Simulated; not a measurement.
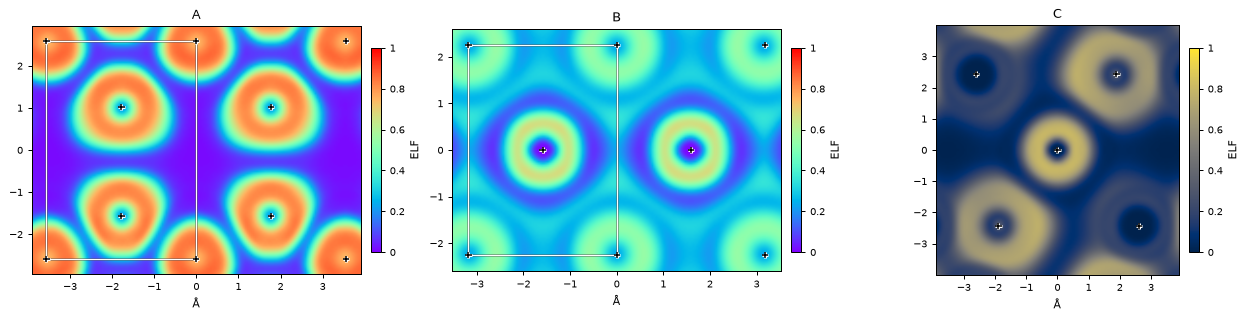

The electron localisation function of 3 systems, each on a plane through atoms (crosses mark nuclei in the plane).

Level of theory: Kohn-Sham DFT of a periodic cell, PBE, built-in PAW.

System 1: EuZn2As2, the (110) plane of the conventional cell. Space group P-3m1; a structure from a database of computed crystals, not necessarily the ambient phase; no Hubbard U on the f states and no spin–orbit coupling; spin-polarised.

```xyz
5
Lattice="4.2070 0.0000 0.0000 -2.1035 3.6434 0.0000 0.0000 0.0000 7.0876" Properties=species:S:1:pos:R:3 pbc="T T T"
Eu    0.0000    0.0000    0.0000
As    0.0000    2.4289    1.8920
As    2.1035    1.2144    5.1956
Zn    0.0000    2.4289    4.4828
Zn    2.1035    1.2144    2.6048
```

System 2: TiPd, the (011̄) plane of the conventional cell. Space group Pm-3m.

```cif
data_structure
_symmetry_space_group_name_H-M 'P 1'
_symmetry_Int_Tables_number 1
_cell_length_a 3.1800
_cell_length_b 3.1800
_cell_length_c 3.1800
_cell_angle_alpha 90.000
_cell_angle_beta 90.000
_cell_angle_gamma 90.000
_cell_volume 32.16
loop_
_atom_site_label
_atom_site_type_symbol
_atom_site_fract_x
_atom_site_fract_y
_atom_site_fract_z
_atom_site_occupancy
Pd1 Pd 0.00000 0.00000 0.00000 1
Ti1 Ti 0.50000 0.50000 0.50000 1
```

System 3: HfO2, the (100) plane of the conventional cell. Space group P4₂/nmc; a structure from a database of computed crystals, not necessarily the ambient phase; computed pressure about 10 GPa in this cell.

### Which map belongs to which system?

Panel A is system 3, HfO2: the plane holds Hf and O. Hf–O (2.05 Å): the ELF peaks at about 0.85 in the valence shell of O, 0.6 Å from its nucleus, and drops to about 0.20 between the two atoms (no shared electron pair shows on this line). Panel B is system 2, TiPd: the plane holds Pd and Ti. Ti–Pd (2.75 Å): the ELF is about 0.25 at the midpoint (no localised pair shows between them). Panel C is system 1, EuZn2As2: the plane holds Eu, As and Zn. Eu–As (3.08 Å): the ELF is about 0.20 at the midpoint.

Wall times: PBE single point (2 runs, 2 to 6 atoms), 0.36 to 2.5 s each; PBE band structure (5 atoms), 15 s. They ran on 2 threads of AMD EPYC 9R45 (Zen 5) or Intel Xeon 6975P-C (Granite Rapids). Launch command: `dft run input.yaml --threads 2 --pin off --max-ram 5632MiB --backend cpu --events-out ev --progress --plain --runs-dir out`. The times give a sense of scale, and aren't a controlled comparison. The hosts were shared with other jobs. The program was a development build.
